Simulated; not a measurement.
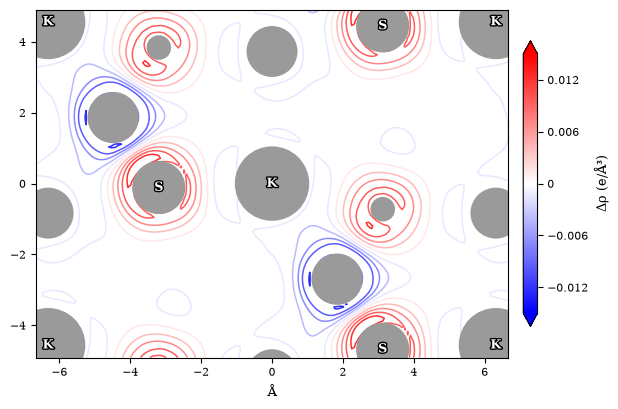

K$_{2}$ZnS$_{2}$: difference of two self-consistent densities at the same geometry, ρ(r2SCAN) − ρ(PBEsol), on the (101) plane of the conventional cell. Grey discs cover the cores, where the PAW densities can't be compared. Cores are masked to 1.0 Å (K), 0.8 Å (Zn) and 0.7 Å (S).

Space group Ibam. The cell comes from a database of computed structures, not from a measurement.

Both runs: unnamed code, scalar-relativistic, plane waves and PAW, same cutoff, k-points and PAW files (made with PBE).

> How does the change of level move the electrons?

Against PBEsol, and outside the masked cores, the largest gain, 0.016 e/Å³, lies 0.8 Å from a sulfur nucleus, and the largest loss lies at the edge of the masked core of Zn.
- Bader charges are K +0.79, Zn +0.77 and S −1.17 e with PBEsol and K +0.81, Zn +0.88 and S −1.25 e with r2SCAN.
- At this volume the pressure is −1 GPa with PBEsol and 0 GPa with r2SCAN.
- The gap on the mesh is 2.61 eV with PBEsol and 3.28 eV with r2SCAN.

Of two timed runs behind this (inputs of 10 atoms), the shorter took 1.9 min of wall time and the longer 2.3 min, on 2 threads of Arm Neoverse N1. The hosts were shared, so the times are rough. The program was a development build.
